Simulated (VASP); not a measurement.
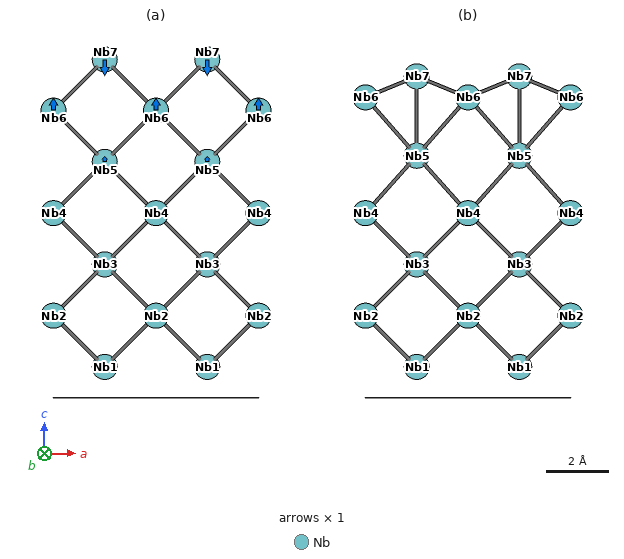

The structure of a slab of composition Nb before (left) and after (right) a relaxation, at one scale. The blue arrows give the displacements, at their true length.

A ball-and-stick model of the 2 × 2 repeat of the cell, outlined in the plane, without the vacuum, seen along the b axis.

The run lets the atoms move in a fixed cell. 3 atoms are held fixed.

The calculation used VASP 6.6.1, Kohn-Sham DFT of a periodic cell, RPBE, VASP PAW PBE potentials, recommended.

The input:
```
PREC = Accurate
ENCUT = 520
EDIFF = 1E-6
ISMEAR = -1
SIGMA = 0.05
LREAL = False
LASPH = True
NELM = 61
ALGO = Normal
ISIF = 2
LWAVE = False
LCHARG = False
LDIPOL = True
IDIPOL = 3
DIPOL = 0.5 0.5 0.500
GGA = RP
IBRION = 1
NSW = 30
EDIFFG = -0.005
POTIM = 5.0
```

Run as
```bash
cat potpaw_PBE.64/Nb_sv/POTCAR > POTCAR
mpirun -np 1 vasp_std > vasp.out
```

**What changed between the two?**

The run was cut off at its time limit before the relaxation converged, so the last structure is only a point on the way. The input was poor on purpose: ionic step far too long. After 1 geometry step the energy has risen by 1.435 eV per cell of the calculation. The largest force component goes from 1.1 to 8 eV/Å. The largest move is that of Nb7, 0.55 Å along the normal (−c). The lattice vectors keep their values. Some distances before and after: Nb5–Nb7 3.328 → 2.577 Å, Nb6–Nb7 2.882 → 2.450 Å, Nb5–Nb6 2.882 → 3.021 Å, Nb4–Nb5 2.882 → 3.002 Å. New near contacts form, among them: Nb5–Nb7 (3.33 → 2.58 Å). Bond angles that change, for instance: Nb6–Nb7–Nb6 109.5° → 147.6°, Nb6–Nb7–Nb6 70.5° → 85.5°.

Timing: the RPBE relaxation behind this (7 atoms in its input) was stopped at its time limit after 5.1 min of wall time on one MPI rank of Intel Xeon 6975P-C (Granite Rapids). The host was shared with other jobs, which can slow a run.
